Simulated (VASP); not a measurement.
**W: a changed input and its effect**

System: W (Im-3m, 1 atom in the cell).
Method of the first run: Kohn-Sham DFT of a periodic cell, optPBE-vdW, VASP PAW PBE potentials, recommended, no spin polarisation (VASP 6.6.1).

The structure derives from an entry of the Crystallography Open Database. 

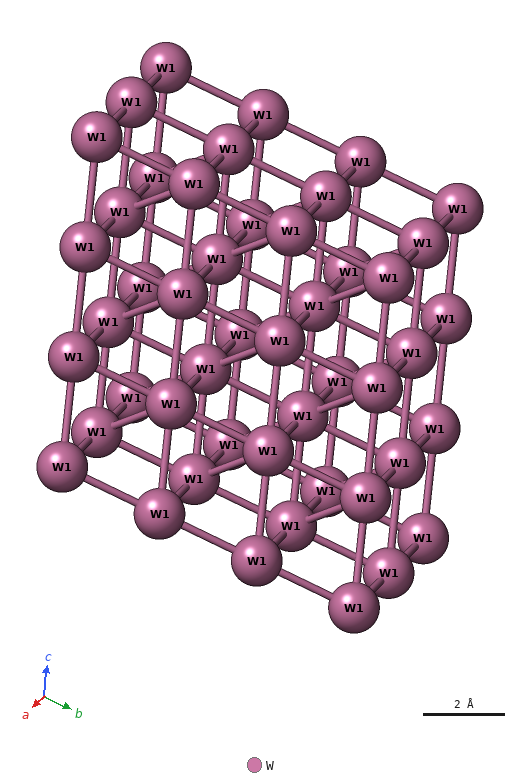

The starting structure (ball-and-stick view of the cell of the calculation, repeated 2 × 3 × 3, seen slightly off an axis; atoms are numbered from 1 in the order of the input). Near neighbours in the crystal (not all of them lie inside the picture): W has 8 W at 2.74 Å.

## INCAR, the first run
```
SYSTEM = W
PREC = Accurate
ENCUT = 600
EDIFF = 1E-7
ISMEAR = -1
SIGMA = 0.05
LREAL = .FALSE.
LASPH = .TRUE.
NELM = 60
ALGO = Normal
ISIF = 3
LWAVE = .FALSE.
LCHARG = .FALSE.
GGA = OR
LUSE_VDW = .TRUE.
AGGAC = 0.0
IBRION = 2
NSW = 60
EDIFFG = -0.005
```

## KPOINTS, the first run
```
Automatic mesh
0
G
  12 12 12
  0 0 0
```

## POSCAR, the first run
```
W
1.0
   -1.5823450000      1.5823450000      1.5823450000
    1.5823450000     -1.5823450000      1.5823450000
    1.5823450000      1.5823450000     -1.5823450000
W
1
Direct
    0.0000000000      0.0000000000      0.0000000000
```

Command:
```bash
cat potpaw_PBE.64/W_sv/POTCAR > POTCAR
mpirun -np 1 vasp_std > vasp.out
```

Hardware: 1 thread of AMD EPYC (Zen 5), 450 GiB of memory available, shared host.

## OSZICAR and lines of OUTCAR (the first run)
```
N       E                     dE             d eps       ncg     rms          rms(c)
DAV:   1     0.873429860064E+02    0.87343E+02   -0.86181E+03  1592   0.160E+03
DAV:   2    -0.829294627702E+01   -0.95636E+02   -0.92187E+02  1710   0.358E+02
DAV:   3    -0.996228542352E+01   -0.16693E+01   -0.16451E+01  1767   0.458E+01
DAV:   4    -0.997095764765E+01   -0.86722E-02   -0.86716E-02  1710   0.370E+00
DAV:   5    -0.997102876750E+01   -0.71120E-04   -0.71119E-04  1779   0.340E-01    0.203E+01
DAV:   6    -0.954254335141E+01    0.42849E+00   -0.49834E-01  1656   0.950E+00    0.824E+00
DAV:   7    -0.943351806565E+01    0.10903E+00   -0.27634E-01  1734   0.667E+00    0.623E-01
[...]
DAV:   9    -0.944161051429E+01   -0.14552E-06   -0.17307E-08   801   0.138E-03    0.529E-05
DAV:  10    -0.944161050834E+01    0.59467E-08   -0.66867E-10   792   0.378E-04
   3 F= -.94416105E+01 E0= -.94390661E+01  d E =-.102951E-01
       N       E                     dE             d eps       ncg     rms          rms(c)
DAV:   1    -0.944174244909E+01   -0.13193E-03   -0.26922E-03  1620   0.819E-01    0.135E-01
DAV:   2    -0.944163878012E+01    0.10367E-03   -0.15664E-04  1617   0.170E-01    0.290E-02
DAV:   3    -0.944162396517E+01    0.14815E-04   -0.42349E-05  1638   0.857E-02    0.233E-02
DAV:   4    -0.944162493940E+01   -0.97424E-06   -0.10959E-06  1619   0.140E-02    0.279E-03
DAV:   5    -0.944162489112E+01    0.48286E-07   -0.70302E-08   925   0.349E-03
   4 F= -.94416249E+01 E0= -.94390769E+01  d E =-.103094E-01
[... from OUTCAR:]
  free energy    TOTEN  =        -9.44162489 eV
  energy without entropy =       -9.43652881  energy(sigma->0) =       -9.43907685
 E-fermi :  10.9680     XC(G=0): -13.4519     alpha+bet :-17.7601
  free  energy   TOTEN  =        -9.4416248911 eV
  energy  without entropy=       -9.4365288150  energy(sigma->0) =       -9.43907685
```

For the second run the input was changed thus:
```diff
+EDIFFG = -0.01
+GGA = MK
+NSW = 40
+PARAM1 = 0.1234
+PARAM2 = 0.711357
-GGA = OR
-NSW = 60
-EDIFFG = -0.005
+ZAB_VDW = -1.8867
-Automatic mesh
+k-points
```

How does the second run compare with the first run?

The total energies belong to different methods, so their difference says nothing on which is more stable or more accurate. The volume per atom goes from 16.26 to 15.96 Å³. The SCF takes 27 iterations over all geometry steps against 38.

## OSZICAR and lines of OUTCAR (the second run)
```
N       E                     dE             d eps       ncg     rms          rms(c)
DAV:   1     0.862783686327E+02    0.86278E+02   -0.86122E+03  1592   0.160E+03
DAV:   2    -0.927735860292E+01   -0.95556E+02   -0.92108E+02  1710   0.358E+02
DAV:   3    -0.109397401466E+02   -0.16624E+01   -0.16379E+01  1773   0.457E+01
DAV:   4    -0.109482660609E+02   -0.85259E-02   -0.85253E-02  1716   0.367E+00
DAV:   5    -0.109483352816E+02   -0.69221E-04   -0.69222E-04  1773   0.335E-01    0.210E+01
DAV:   6    -0.104674964078E+02    0.48084E+00   -0.55067E-01  1665   0.983E+00    0.840E+00
DAV:   7    -0.103424900777E+02    0.12501E+00   -0.29508E-01  1734   0.674E+00    0.628E-01
[...]
   2 F= -.10330763E+02 E0= -.10328316E+02  d E =0.807590E-02
       N       E                     dE             d eps       ncg     rms          rms(c)
DAV:   1    -0.104178532817E+02   -0.87091E-01   -0.17871E+00  1620   0.210E+01    0.364E+00
DAV:   2    -0.103503624097E+02    0.67491E-01   -0.98761E-02  1611   0.437E+00    0.782E-01
DAV:   3    -0.103394117307E+02    0.10951E-01   -0.30062E-02  1641   0.232E+00    0.658E-01
DAV:   4    -0.103396130564E+02   -0.20133E-03   -0.66837E-04  1631   0.347E-01    0.806E-02
DAV:   5    -0.103395794409E+02    0.33615E-04   -0.15034E-04  1677   0.163E-01    0.419E-03
DAV:   6    -0.103395786092E+02    0.83166E-06   -0.14462E-06  1644   0.180E-02    0.217E-03
DAV:   7    -0.103395786233E+02   -0.14097E-07   -0.22461E-08   950   0.207E-03
   3 F= -.10339579E+02 E0= -.10337007E+02  d E =-.740149E-03
[... from OUTCAR:]
  free energy    TOTEN  =       -10.33957862 eV
  energy without entropy =      -10.33443577  energy(sigma->0) =      -10.33700720
 E-fermi :  11.1550     XC(G=0): -13.6420     alpha+bet :-18.1007
  free  energy   TOTEN  =       -10.3395786233 eV
  energy  without entropy=      -10.3344357739  energy(sigma->0) =      -10.33700720
```

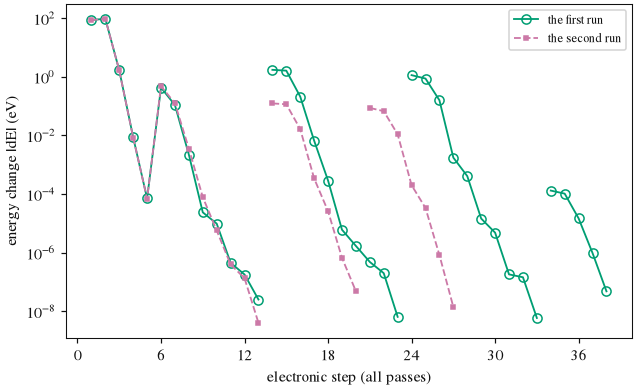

Convergence of the two runs: energy change |dE| against the electronic step. A break in a curve parts two SCF passes. The first run takes 38 steps in all, and the second run takes 27.

## The two runs side by side

```tsv
quantity	the first run	the second run
outcome	converged	converged
free energy per atom (eV)	−9.4416	−10.3396
energy per atom, smearing taken to zero (eV)	−9.4391	−10.3370
gap on the mesh (eV)	0.00	0.00
pressure (GPa)	−0.01	−0.02
volume per atom (Å³)	16.26	15.96
largest force (eV/Å)	0.000	0.000
SCF iterations	38	27
irreducible k-points	72	72
```

For both runs: Spin–orbit coupling is left out, which matters for W.

Of two timed runs behind this, the shorter needed 43 s of wall time and the longer 57 s, on one MPI rank of AMD EPYC 9R45 (Zen 5). For example: optPBE-vdW cell relaxation, 57 s. The machines were shared with other jobs.
